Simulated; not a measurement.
# Energy of SnSe2 along a strain of the cell

System: SnSe2 (P-3m1, 3 atoms in the cell).
Method: DFT PBEsol, scalar-relativistic, plane waves, PAW, no spin polarisation.

The 6 runs differ only in the geometry, by a strain of the cell at fixed fractional positions. Against run 4, the strain is εzz = η. The structure derives from an entry of the Crystallography Open Database.

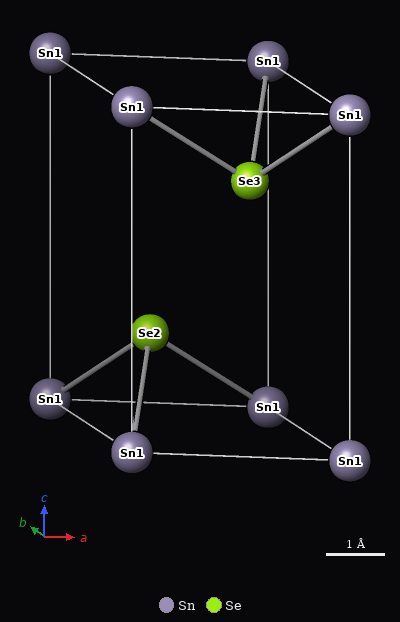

Figure 1. The structure of run 4 (ball-and-stick view of the cell of the calculation, seen slightly off an axis; atoms are numbered from 1 in the order of the input). An atom can appear more than once, as a periodic image.

### Input of run 4
```yaml
crystal:
  lattice:
    - [3.8109987816, 0.0, 0.0]
    - [-1.9054993908, 3.3004217586, 0.0]
    - [0.0, 0.0, 6.19837]
  atoms:
    - { symbol: Sn, position: [0.0, 0.0, 0.0] }
    - { symbol: Se, position: [0.3333333333, 0.6666666667, 0.25] }
    - { symbol: Se, position: [0.6666666667, 0.3333333333, 0.75] }
basis:
  ecutwfc: 420
kpoints:
  mp_grid: { grid: [12, 12, 6] }
hamiltonian:
  xc: pbesol
scf:
  occupations: { method: gaussian, width: 0.05 }
output:
  forces: true
  stress: true
  eigenvalues: true
```

Command:
```bash
dft run input.yaml --threads 1 --pin off --max-ram 2560MiB --backend cpu --events-out ev --progress --plain --runs-dir out
```

Run 2 differs from it as follows:
```diff
-    - [0.0, 0.0, 6.19837]
+    - [0.0, 0.0, 6.01426]
```

### Results, with one run withheld

| run | strain parameter η (%) | free energy per atom, from the lowest run given (meV) | pressure (GPa) | gap on the mesh (eV) |
| --- | --- | --- | --- | --- |
| 1 | −4.9505 | 44.52 | 5.49 | 0.46 |
| 2 | −2.9703 | ? | ? | ? |
| 3 | −1.9802 | 14.87 | 3.00 | 0.61 |
| 4 | 0.0000 | 4.04 | 1.53 | 0.66 |
| 5 | 0.9901 | 1.19 | 0.85 | 0.65 |
| 6 | 1.9802 | 0.00 | 0.21 | 0.61 |

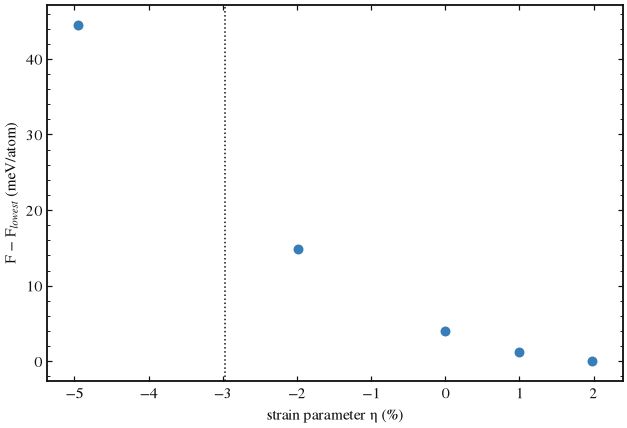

Figure 2. Free energy per atom of the runs given; the dotted line marks run 2.

Fit the runs given and predict run 2.

A cubic polynomial in the coordinate, fitted to the 5 runs given, misses them by under 0.01 meV per atom. With x = η + 0.7921, it reads F = 7.5399 − 5.113 x + 0.88154 x² − 0.0065981 x³ (meV per atom). At run 2 it gives 22.93 meV per atom, and the run itself gives 22.93. The fit has no minimum inside this range. The gap on the mesh lies between 0.46 eV (run 1) and 0.66 eV (run 4); run 2 has 0.57 eV. These are gaps of this functional on this mesh, which can miss the band edges; they aren't the measured gap.

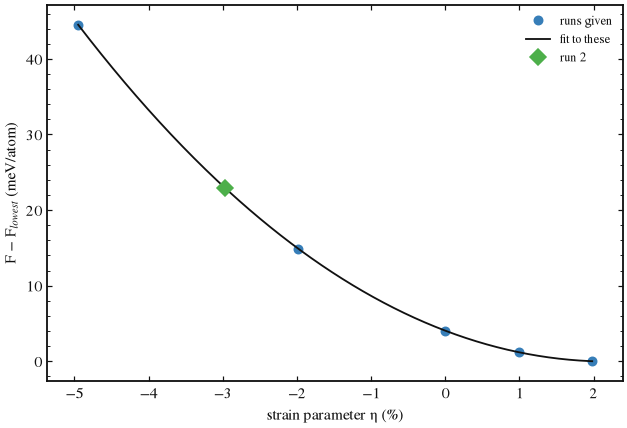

Figure 3. The fit and the withheld run.

### Output, shortened to warnings, some set-up lines, iterations and results (run 2)
```
Basis set: ecut = 420 eV, 1461 PW (Γ), exchange–correlation on 54×54×90 points (8 copies of the dense FFT grid, shifted against one another)
Symmetry: 12 space group operations
k-points: 100 of 864
Initial density: superposition of atomic densities (neutral atoms: chi_scale 0, normalization atom), corrected by the library's trained network
[...]
SCF iter   1: F=—  HF=-16799.152043 eV  |F-HF|=—  |Δ(HF+E_count)|=         —  Δρ=2.28e-3  dr2=3.61e-3  ethr=1.77e-3  ⟨swp⟩=6.5  Hψ=12415  notcnv=0
SCF iter   2: F=—  HF=-16799.148993 eV  |F-HF|=—  |Δ(HF+E_count)|=   3.05e-3  Δρ=1.13e-3  dr2=8.32e-4  ethr=7.84e-6  ⟨swp⟩=3.0  Hψ=6000  notcnv=0  defer=26
SCF iter   3: F=—  HF=-16799.148949 eV  |F-HF|=—  |Δ(HF+E_count)|=   4.46e-5  Δρ=3.34e-4  dr2=7.04e-5  ethr=1.81e-6  ⟨swp⟩=2.0  Hψ=4000  notcnv=0
SCF iter   4: F=—  HF=-16799.148964 eV  |F-HF|=—  |Δ(HF+E_count)|=   1.50e-5  Δρ=1.22e-4  dr2=1.15e-5  ethr=1.53e-7  ⟨swp⟩=2.0  Hψ=3997  notcnv=0
SCF iter   5: F=—  HF=-16799.148972 eV  |F-HF|=—  |Δ(HF+E_count)|=   7.86e-6  Δρ=2.57e-5  dr2=7.71e-7  ethr=2.50e-8  ⟨swp⟩=2.0  Hψ=3320  notcnv=0
SCF iter   6: F=-16799.148972 eV  HF=-16799.148972 eV  |F-HF|=1.57e-7  |Δ(HF+E_count)|=   6.19e-7  Δρ=9.92e-6  dr2=9.92e-8  ethr=2.17e-10  ⟨swp⟩=6.1  Hψ=12351  notcnv=0
SCF 1 converged in 6 iterations: F = -16799.148972 eV  dr2 = 9.92e-8
SCF converged after 6 iterations
Free energy (F): -16799.148972 eV
Harris-Foulkes:  -16799.148972 eV  (|F-HF|=1.57e-7)
Internal energy: -16799.148972 eV  (E = F + TS)
E sigma→0 (E₀):  -16799.148972 eV
Fermi energy:    8.715521 eV
--- Per-component energies (eV) ---
  E_band       = -851.805903
  E_kinetic    = 427.496262
  E_local      = -6025.436871  (includes V_loc(G=0)·N_el)
  E_nonlocal   = -1214.550295
  E_hartree    = 3090.099462
  E_xc         = -585.635153
  E_vxc        = -293.166527  (∫ρ·V_xc dr)
  E_paw        = -7805.509122  (= ΣΔE_a)
  E_vpaw       = 73.648835  (= ΣTr[D̂ρ^β])
  E_aug_tail   = -0.001191  (compensation charges beyond the density's cutoff)
  E_ewald      = -4687.913804
  E_core_change = 2.301741  (= ΣΔE_core)
  E_smearing   = -0.000000  (= −TS)
  E_closure    = 0.000000  (closes the sum)
  Σ components = -16799.148972   (vs F -16799.148972, Δ=0.00e0)
--- Forces (eV/Å), atoms counted from 1 ---
  atom   1  Sn     0.00000000    -0.00000000     0.00000000
  atom   2  Se     0.00000000     0.00000000     0.84253541
  atom   3  Se     0.00000000    -0.00000000    -0.84253541
  max |Σ_I F_I| component: 1.11e-16 eV/Å
--- Stress (GPa, compression-positive) ---
        2.890670       0.000000       0.000000
        0.000000       2.890670      -0.000000
        0.000000      -0.000000       5.577763
  P = ⅓ Tr σ = 3.7864 GPa (37.864 kbar)
```

Timing: 6 timed runs behind this (PBEsol single point; inputs of 3 atoms) took 12 to 16 s of wall time each (median 13 s), on one thread of Intel Xeon Platinum 8259CL (Skylake/Cascade Lake). The hosts were shared, and the program was a development build.
